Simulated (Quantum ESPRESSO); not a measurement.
## Geometry relaxation, with input and output: Ti (part 1 of 4)

- system: Ti (Cmmm, 3 atoms in the cell)
- method: Kohn-Sham DFT of a periodic cell, PBEsol, GBRV 1.5 PBEsol, no spin polarisation (Quantum ESPRESSO 7.5)

The structure derives from a Materials Project entry.

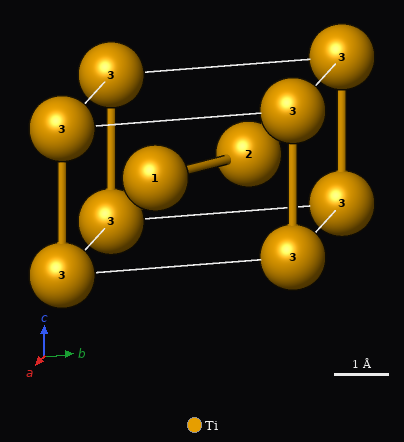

**Figure 1.** The structure as given in the input (ball-and-stick view of the cell of the calculation, seen slightly off an axis; atoms are numbered from 1 in the order of the input). An atom can appear more than once, as a periodic image.

Input
```
&CONTROL
  calculation = 'relax'
  prefix = 'pwscf'
  outdir = './tmp'
  pseudo_dir = './pseudo'
  tprnfor = .true.
  tstress = .true.
  disk_io = 'low'
  nstep = 40
  forc_conv_thr = 0.0004
  etot_conv_thr = 1d-05
/
&SYSTEM
  ibrav = 0
  nat = 3
  ntyp = 1
  ecutwfc = 45
  ecutrho = 360
  nbnd = 26
  occupations = 'smearing'
  smearing = 'fd'
  degauss = 0.00367493
/
&ELECTRONS
  conv_thr = 6d-10
  electron_maxstep = 120
  mixing_beta = 0.5
/
&IONS
  ion_dynamics = 'bfgs'
/
ATOMIC_SPECIES
Ti    47.8670 ti_pbesol_v1.4.uspp.F.UPF
CELL_PARAMETERS bohr
   8.9763310398    0.0000000000    0.0000000000
  -4.4881655199    7.4747410705    0.0000000000
   0.0000000000    0.0000000000    5.3408276316
ATOMIC_POSITIONS bohr
Ti     4.4881655204    2.4915803566    2.6704138158
Ti    -0.0000000004    4.9831607139    2.6704138158
Ti     0.0000000000    0.0000000000    0.0000000000
K_POINTS automatic
6 6 8 0 0 0
```

Machine: 2 threads of Arm Neoverse V1, 24 GiB of memory available, shared host.

Command:
```bash
OMP_NUM_THREADS=1 mpirun -n 2 pw.x -nk 2 -in pw.in > pw.out
```

Output
```
This program is part of the open-source Quantum ESPRESSO suite
     for quantum simulation of materials; please cite
         "P. Giannozzi et al., J. Phys.:Condens. Matter 21 395502 (2009);
         "P. Giannozzi et al., J. Phys.:Condens. Matter 29 465901 (2017);
         "P. Giannozzi et al., J. Chem. Phys. 152 154105 (2020);
          URL
     in publications or presentations arising from this work. More details at

     Message from routine setup:
     using ibrav=0 with symmetry is DISCOURAGED, use correct ibrav instead

     K-points division:     npool     =       2
     Subspace diagonalization in iterative solution of the eigenvalue problem:
     a serial algorithm will be used

     G-vector sticks info
     --------------------
     sticks:   dense  smooth     PW     G-vecs:    dense   smooth      PW
     Sum        1931     957    303                41315    14603    2555

     Using Slab Decomposition

     bravais-lattice index     =            0
     lattice parameter (alat)  =       8.9763  a.u.
     unit-cell volume          =     358.3468 (a.u.)^3
     number of atoms/cell      =            3
     number of atomic types    =            1
     number of electrons       =        36.00
     number of Kohn-Sham states=           26
     kinetic-energy cutoff     =      45.0000  Ry
     charge density cutoff     =     360.0000  Ry
     scf convergence threshold =      6.0E-10
     mixing beta               =       0.5000
     number of iterations used =            8  plain     mixing
     energy convergence thresh.=      1.0E-05
     force convergence thresh. =      4.0E-04
     Exchange-correlation= SLA  PW   PSX  PSC
                           (   1   4  10   8   0   0   0)
     nstep                     =           40

     celldm(1)=   8.976331  celldm(2)=   0.000000  celldm(3)=   0.000000
     celldm(4)=   0.000000  celldm(5)=   0.000000  celldm(6)=   0.000000

     crystal axes: (cart. coord. in units of alat)
               a(1) = (   1.000000   0.000000   0.000000 )
               a(2) = (  -0.500000   0.832717   0.000000 )
               a(3) = (   0.000000   0.000000   0.594990 )

     reciprocal axes: (cart. coord. in units 2 pi/alat)
               b(1) = (  1.000000  0.600444 -0.000000 )
               b(2) = (  0.000000  1.200889  0.000000 )
               b(3) = (  0.000000 -0.000000  1.680700 )

     PseudoPot. # 1 for Ti read from file:
     ti_pbesol_v1.4.uspp.F.UPF
     Pseudo is Ultrasoft + core correction, Zval = 12.0
     Generated by new atomic code, or converted to UPF format
     Using radial grid of  851 points,  6 beta functions with:
                l(1) =   0
                l(2) =   0
                l(3) =   1
                l(4) =   1
                l(5) =   2
                l(6) =   2
     Q(r) pseudized with  6 coefficients,  rinner =    1.000   1.000   1.000
                                                       1.000   1.000

     atomic species   valence    mass     pseudopotential
     Ti               12.00    47.86700     Ti( 1.00)

      8 Sym. Ops., with inversion, found

   Cartesian axes

     site n.     atom                  positions (alat units)
         1        Ti     tau(   1) = (   0.5000000   0.2775722   0.2974950  )
         2        Ti     tau(   2) = (  -0.0000000   0.5551445   0.2974950  )
         3        Ti     tau(   3) = (   0.0000000   0.0000000   0.0000000  )

     number of k points=    65  Fermi-Dirac smearing, width (Ry)=  0.0037
                       cart. coord. in units 2pi/alat
        k(    1) = (   0.0000000   0.0000000   0.0000000), wk =   0.0069444
        k(    2) = (   0.0000000   0.0000000   0.2100875), wk =   0.0138889
        k(    3) = (   0.0000000   0.0000000   0.4201751), wk =   0.0138889
        k(    4) = (   0.0000000   0.0000000   0.6302626), wk =   0.0138889
        k(    5) = (   0.0000000   0.0000000  -0.8403502), wk =   0.0069444
        k(    6) = (   0.0000000   0.2001481   0.0000000), wk =   0.0138889
        k(    7) = (   0.0000000   0.2001481   0.2100875), wk =   0.0277778
        k(    8) = (   0.0000000   0.2001481   0.4201751), wk =   0.0277778
        k(    9) = (   0.0000000   0.2001481   0.6302626), wk =   0.0277778
        k(   10) = (   0.0000000   0.2001481  -0.8403502), wk =   0.0138889
        k(   11) = (   0.0000000   0.4002962   0.0000000), wk =   0.0138889
        k(   12) = (   0.0000000   0.4002962   0.2100875), wk =   0.0277778
        k(   13) = (   0.0000000   0.4002962   0.4201751), wk =   0.0277778
        k(   14) = (   0.0000000   0.4002962   0.6302626), wk =   0.0277778
        k(   15) = (   0.0000000   0.4002962  -0.8403502), wk =   0.0138889
        k(   16) = (   0.0000000  -0.6004443   0.0000000), wk =   0.0069444
        k(   17) = (   0.0000000  -0.6004443   0.2100875), wk =   0.0138889
        k(   18) = (   0.0000000  -0.6004443   0.4201751), wk =   0.0138889
        k(   19) = (   0.0000000  -0.6004443   0.6302626), wk =   0.0138889
        k(   20) = (   0.0000000  -0.6004443  -0.8403502), wk =   0.0069444
        k(   21) = (   0.1666667   0.1000740   0.0000000), wk =   0.0277778
        k(   22) = (   0.1666667   0.1000740   0.2100875), wk =   0.0555556
        k(   23) = (   0.1666667   0.1000740   0.4201751), wk =   0.0555556
        k(   24) = (   0.1666667   0.1000740   0.6302626), wk =   0.0555556
        k(   25) = (   0.1666667   0.1000740  -0.8403502), wk =   0.0277778
        k(   26) = (   0.1666667   0.3002221   0.0000000), wk =   0.0277778
        k(   27) = (   0.1666667   0.3002221   0.2100875), wk =   0.0555556
        k(   28) = (   0.1666667   0.3002221   0.4201751), wk =   0.0555556
        k(   29) = (   0.1666667   0.3002221   0.6302626), wk =   0.0555556
        k(   30) = (   0.1666667   0.3002221  -0.8403502), wk =   0.0277778
        k(   31) = (   0.1666667   0.5003702   0.0000000), wk =   0.0277778
        k(   32) = (   0.1666667   0.5003702   0.2100875), wk =   0.0555556
        k(   33) = (   0.1666667   0.5003702   0.4201751), wk =   0.0555556
        k(   34) = (   0.1666667   0.5003702   0.6302626), wk =   0.0555556
        k(   35) = (   0.1666667   0.5003702  -0.8403502), wk =   0.0277778
        k(   36) = (   0.3333333   0.2001481   0.0000000), wk =   0.0277778
        k(   37) = (   0.3333333   0.2001481   0.2100875), wk =   0.0555556
        k(   38) = (   0.3333333   0.2001481   0.4201751), wk =   0.0555556
        k(   39) = (   0.3333333   0.2001481   0.6302626), wk =   0.0555556
        k(   40) = (   0.3333333   0.2001481  -0.8403502), wk =   0.0277778
        k(   41) = (   0.3333333   0.4002962   0.0000000), wk =   0.0277778
        k(   42) = (   0.3333333   0.4002962   0.2100875), wk =   0.0555556
        k(   43) = (   0.3333333   0.4002962   0.4201751), wk =   0.0555556
        k(   44) = (   0.3333333   0.4002962   0.6302626), wk =   0.0555556
        k(   45) = (   0.3333333   0.4002962  -0.8403502), wk =   0.0277778
        k(   46) = (   0.3333333   0.6004443   0.0000000), wk =   0.0138889
        k(   47) = (   0.3333333   0.6004443   0.2100875), wk =   0.0277778
        k(   48) = (   0.3333333   0.6004443   0.4201751), wk =   0.0277778
        k(   49) = (   0.3333333   0.6004443   0.6302626), wk =   0.0277778
        k(   50) = (   0.3333333   0.6004443  -0.8403502), wk =   0.0138889
        k(   51) = (   0.3333333   0.0000000   0.0000000), wk =   0.0138889
        k(   52) = (   0.3333333   0.0000000   0.2100875), wk =   0.0277778
        k(   53) = (   0.3333333   0.0000000   0.4201751), wk =   0.0277778
        k(   54) = (   0.3333333   0.0000000   0.6302626), wk =   0.0277778
        k(   55) = (   0.3333333   0.0000000  -0.8403502), wk =   0.0138889
        k(   56) = (  -0.5000000  -0.3002221   0.0000000), wk =   0.0138889
        k(   57) = (  -0.5000000  -0.3002221   0.2100875), wk =   0.0277778
        k(   58) = (  -0.5000000  -0.3002221   0.4201751), wk =   0.0277778
        k(   59) = (  -0.5000000  -0.3002221   0.6302626), wk =   0.0277778
        k(   60) = (  -0.5000000  -0.3002221  -0.8403502), wk =   0.0138889
        k(   61) = (  -0.5000000  -0.1000740   0.0000000), wk =   0.0277778
        k(   62) = (  -0.5000000  -0.1000740   0.2100875), wk =   0.0555556
        k(   63) = (  -0.5000000  -0.1000740   0.4201751), wk =   0.0555556
        k(   64) = (  -0.5000000  -0.1000740   0.6302626), wk =   0.0555556
        k(   65) = (  -0.5000000  -0.1000740  -0.8403502), wk =   0.0277778

     Dense  grid:    41315 G-vectors     FFT dimensions: (  60,  54,  36)

     Smooth grid:    14603 G-vectors     FFT dimensions: (  40,  40,  24)

     Check: negative core charge=   -0.000016

     Initial potential from superposition of free atoms

     starting charge      32.9999, renormalised to      36.0000

     negative rho (up, down):  2.133E-03 0.000E+00
     Starting wfcs are   30 randomized atomic wfcs

     Self-consistent Calculation

     iteration #  1     ecut=    45.00 Ry     beta= 0.50
     Davidson diagonalization with overlap
     ethr =  1.00E-02,  avg # of iterations =  4.2

     negative rho (up, down):  3.201E-03 0.000E+00

     total energy              =    -356.94407749 Ry
     estimated scf accuracy    <       1.95848138 Ry

     iteration #  2     ecut=    45.00 Ry     beta= 0.50
     Davidson diagonalization with overlap
     ethr =  5.44E-03,  avg # of iterations =  2.8

     negative rho (up, down):  2.119E-03 0.000E+00

     total energy              =    -357.27996125 Ry
     estimated scf accuracy    <       0.28583423 Ry

     iteration #  3     ecut=    45.00 Ry     beta= 0.50
     Davidson diagonalization with overlap
     ethr =  7.94E-04,  avg # of iterations =  5.5

     negative rho (up, down):  1.760E-03 0.000E+00

     total energy              =    -356.93164706 Ry
     estimated scf accuracy    <       9.38980438 Ry

     iteration #  4     ecut=    45.00 Ry     beta= 0.50
     Davidson diagonalization with overlap
     ethr =  7.94E-04,  avg # of iterations =  3.9

     negative rho (up, down):  1.618E-03 0.000E+00

     total energy              =    -357.42853946 Ry
     estimated scf accuracy    <       0.00516530 Ry

     iteration #  5     ecut=    45.00 Ry     beta= 0.50
     Davidson diagonalization with overlap
     ethr =  1.43E-05,  avg # of iterations =  7.2

     negative rho (up, down):  1.501E-03 0.000E+00

     total energy              =    -357.43090805 Ry
     estimated scf accuracy    <       0.00157218 Ry

     iteration #  6     ecut=    45.00 Ry     beta= 0.50
     Davidson diagonalization with overlap
     ethr =  4.37E-06,  avg # of iterations =  2.2

     negative rho (up, down):  1.482E-03 0.000E+00

     total energy              =    -357.43101718 Ry
     estimated scf accuracy    <       0.00019571 Ry

     iteration #  7     ecut=    45.00 Ry     beta= 0.50
     Davidson diagonalization with overlap
     ethr =  5.44E-07,  avg # of iterations =  4.3

     negative rho (up, down):  1.473E-03 0.000E+00

     total energy              =    -357.43105432 Ry
     estimated scf accuracy    <       0.00002576 Ry

     iteration #  8     ecut=    45.00 Ry     beta= 0.50
     Davidson diagonalization with overlap
     ethr =  7.16E-08,  avg # of iterations =  2.3

     negative rho (up, down):  1.472E-03 0.000E+00

     total energy              =    -357.43105733 Ry
     estimated scf accuracy    <       0.00000101 Ry

     iteration #  9     ecut=    45.00 Ry     beta= 0.50
     Davidson diagonalization with overlap
     ethr =  2.82E-09,  avg # of iterations =  5.3

     negative rho (up, down):  1.472E-03 0.000E+00

     total energy              =    -357.43105778 Ry
     estimated scf accuracy    <       0.00000004 Ry

     iteration # 10     ecut=    45.00 Ry     beta= 0.50
     Davidson diagonalization with overlap
     ethr =  1.24E-10,  avg # of iterations =  4.0

     negative rho (up, down):  1.472E-03 0.000E+00

     total energy              =    -357.43105778 Ry
     estimated scf accuracy    <       0.00000008 Ry

     iteration # 11     ecut=    45.00 Ry     beta= 0.50
     Davidson diagonalization with overlap
     ethr =  1.24E-10,  avg # of iterations =  2.3

     negative rho (up, down):  1.472E-03 0.000E+00

     total energy              =    -357.43105778 Ry
     estimated scf accuracy    <       0.00000001 Ry

     iteration # 12     ecut=    45.00 Ry     beta= 0.50
     Davidson diagonalization with overlap
     ethr =  3.18E-11,  avg # of iterations =  3.9

     negative rho (up, down):  1.472E-03 0.000E+00

     total energy              =    -357.43105779 Ry
     estimated scf accuracy    <          1.5E-09 Ry

     iteration # 13     ecut=    45.00 Ry     beta= 0.50
     Davidson diagonalization with overlap
     ethr =  4.18E-12,  avg # of iterations =  2.2

     negative rho (up, down):  1.472E-03 0.000E+00

     End of self-consistent calculation

          k = 0.0000 0.0000 0.0000 (  1817 PWs)   bands (ev):

   -43.8145 -43.5680 -43.4275 -20.2320 -20.2231 -20.1336 -20.0842 -19.8427
   -19.6681 -19.6100 -19.5973 -19.5645   6.8414  11.0041  12.0032  12.0557
    12.2696  12.4071  12.7195  13.4056  13.8693  14.3229  14.6921  14.7609
    14.7733  14.8521

          k = 0.0000 0.0000 0.2101 (  1827 PWs)   bands (ev):

   -43.8048 -43.5610 -43.4195 -20.2178 -20.2100 -20.1248 -20.0752 -19.9064
   -19.7435 -19.6617 -19.6092 -19.5652   7.1912  11.2768  11.8432  11.9413
    12.0395  12.2415  13.1779  13.7097  13.8317  14.2155  14.6217  14.6479
    14.9501  15.0161

          k = 0.0000 0.0000 0.4202 (  1841 PWs)   bands (ev):

   -43.7812 -43.5442 -43.4001 -20.1829 -20.1779 -20.1063 -20.0538 -20.0534
   -19.9241 -19.8149 -19.6081 -19.5676   8.1606  11.4452  11.5176  11.6643
    11.8208  11.8606  13.8495  14.1360  14.3171  14.3172  14.4858  14.5997
    15.2802  15.3085

          k = 0.0000 0.0000 0.6303 (  1848 PWs)   bands (ev):

   -43.7573 -43.5273 -43.3806 -20.2054 -20.1475 -20.1447 -20.1051 -20.0767
   -20.0315 -19.9645 -19.6079 -19.5714   9.5273  11.0477  11.0529  11.3907
    11.5107  11.8973  13.9289  13.9369  14.0063  14.1549  15.5538  15.5735
    15.9304  16.0545

          k = 0.0000 0.0000-0.8404 (  1832 PWs)   bands (ev):

   -43.7473 -43.5204 -43.3725 -20.2625 -20.1796 -20.1338 -20.1306 -20.0687
   -20.0242 -20.0224 -19.6081 -19.5735  10.7303  10.8653  10.8950  11.2263
    11.2791  11.3732  13.7750  13.8568  13.9692  14.1770  15.6717  15.6842
    16.0809  16.3371

          k = 0.0000 0.2001 0.0000 (  1830 PWs)   bands (ev):

   -43.8115 -43.5614 -43.4373 -20.2804 -20.2686 -20.0404 -20.0387 -19.8352
   -19.6694 -19.6130 -19.6073 -19.6038   7.1612  10.9677  11.5628  11.9156
    12.1218  12.4706  13.0121  13.4419  14.0758  14.1234  14.3864  14.4030
    15.2635  15.3141

          k = 0.0000 0.2001 0.2101 (  1822 PWs)   bands (ev):

   -43.8022 -43.5540 -43.4293 -20.2642 -20.2516 -20.0376 -20.0368 -19.9011
   -19.7448 -19.6688 -19.6053 -19.6048   7.4999  11.2587  11.6070  11.8494
    12.0121  12.2180  13.2824  13.6767  14.0385  14.0865  14.3116  14.3155
    15.3643  15.3843

          k = 0.0000 0.2001 0.4202 (  1828 PWs)   bands (ev):

   -43.7796 -43.5362 -43.4098 -20.2260 -20.2076 -20.0546 -20.0409 -20.0307
   -19.9113 -19.8236 -19.6006 -19.5944   8.4259  11.4432  11.5516  11.6455
    11.7895  11.9543  13.8645  13.9436  13.9524  14.1337  14.5449  14.6139
    15.4669  15.5072

          k = 0.0000 0.2001 0.6303 (  1841 PWs)   bands (ev):

   -43.7568 -43.5183 -43.3903 -20.2254 -20.1864 -20.1566 -20.0761 -20.0312
   -20.0212 -19.9756 -19.5961 -19.5863   9.6785  11.1202  11.1285  11.3625
    11.5131  12.1423  13.7830  13.8696  13.9628  14.0548  15.5359  15.5815
    15.7007  16.0662

          k = 0.0000 0.2001-0.8404 (  1842 PWs)   bands (ev):

   -43.7473 -43.5109 -43.3822 -20.2708 -20.2314 -20.1309 -20.0684 -20.0508
   -20.0380 -20.0358 -19.5943 -19.5832  10.6051  10.8932  10.9578  11.2379
    11.3997  11.7950  13.6776  13.9519  13.9561  14.0593  15.6938  15.7430
    15.8040  16.0239

          k = 0.0000 0.4003 0.0000 (  1828 PWs)   bands (ev):

   -43.8060 -43.5409 -43.4639 -20.3274 -20.2666 -19.9860 -19.9855 -19.8197
   -19.6832 -19.6673 -19.6217 -19.6018   8.0520  10.4650  10.6929  12.0591
    12.1466  12.9502  13.0904  13.3133  13.4918  14.1306  14.4063  14.7197
    15.4834  15.6866

          k = 0.0000 0.4003 0.2101 (  1830 PWs)   bands (ev):

   -43.7975 -43.5328 -43.4558 -20.3065 -20.2550 -19.9985 -19.9887 -19.8812
   -19.7327 -19.6875 -19.6698 -19.5970   8.3594  10.7303  10.8792  12.0939
    12.1305  12.6430  13.1812  13.3928  13.5356  13.9924  14.3146  14.7007
    15.3838  15.8218

          k = 0.0000 0.4003 0.4202 (  1831 PWs)   bands (ev):

   -43.7767 -43.5133 -43.4360 -20.2505 -20.2360 -20.0881 -20.0018 -19.9696
   -19.8682 -19.8414 -19.6497 -19.5855   9.1549  11.0534  11.2983  11.8345
    12.0690  12.2775  13.3518  13.5754  13.7884  13.7934  14.5682  14.8422
    15.4004  15.6046

          k = 0.0000 0.4003 0.6303 (  1825 PWs)   bands (ev):

   -43.7559 -43.4936 -43.4162 -20.2631 -20.2222 -20.1787 -20.0308 -20.0230
   -19.9897 -19.9423 -19.6318 -19.5737  10.0724  10.9233  11.2983  11.6321
    11.8005  12.4406  13.4800  13.4897  13.8308  13.9886  15.0652  15.5406
    15.6301  15.9178

          k = 0.0000 0.4003-0.8404 (  1824 PWs)   bands (ev):

   -43.7472 -43.4855 -43.4079 -20.3069 -20.2696 -20.1314 -20.0717 -20.0603
   -19.9967 -19.9735 -19.6247 -19.5688  10.6161  10.6882  11.0999  11.6692
    11.7907  12.3094  13.4551  13.8172  13.8625  13.8944  15.1304  15.7352
    15.7951  15.9444

          k = 0.0000-0.6004 0.0000 (  1826 PWs)   bands (ev):

   -43.8035 -43.5180 -43.4896 -20.3504 -20.2105 -20.0413 -19.9646 -19.8118
   -19.6858 -19.6593 -19.6378 -19.5988   9.2583   9.3611  10.2895  12.5173
    12.5282  12.5353  12.9205  13.1979  13.5237  14.0340  14.7609  14.8548
    15.3413  15.9588

          k = 0.0000-0.6004 0.2101 (  1822 PWs)   bands (ev):

   -43.7953 -43.5096 -43.4814 -20.3281 -20.2067 -20.0535 -19.9706 -19.8581
   -19.7218 -19.7049 -19.6815 -19.5927   9.5191   9.6239  10.5551  12.4964
    12.5947  12.7072  12.8766  12.9965  13.2794  13.9668  14.6013  14.7782
    15.5317  15.6133

          k = 0.0000-0.6004 0.4202 (  1830 PWs)   bands (ev):

   -43.7754 -43.4892 -43.4616 -20.2681 -20.2097 -20.1368 -19.9912 -19.9151
   -19.8633 -19.8543 -19.6749 -19.5779  10.0741  10.2134  11.2100  11.9997
    12.3181  12.6170  12.9482  13.1687  13.6947  13.7535  14.5653  15.0610
    15.2713  15.5733

          k = 0.0000-0.6004 0.6303 (  1814 PWs)   bands (ev):

   -43.7555 -43.4687 -43.4416 -20.2697 -20.2483 -20.1891 -20.0306 -20.0245
   -19.9477 -19.9139 -19.6686 -19.5631  10.4166  10.6978  11.3946  11.9511
    11.9838  12.4049  13.2867  13.2985  13.7446  13.9735  14.8515  15.4649
    15.5911  15.7896

          k = 0.0000-0.6004-0.8404 (  1824 PWs)   bands (ev):
```

The PBEsol relaxation behind this (3 atoms in its input) needed 65 s on 2 MPI ranks of Arm Neoverse V1. The machine was shared with other jobs, which can slow a run.
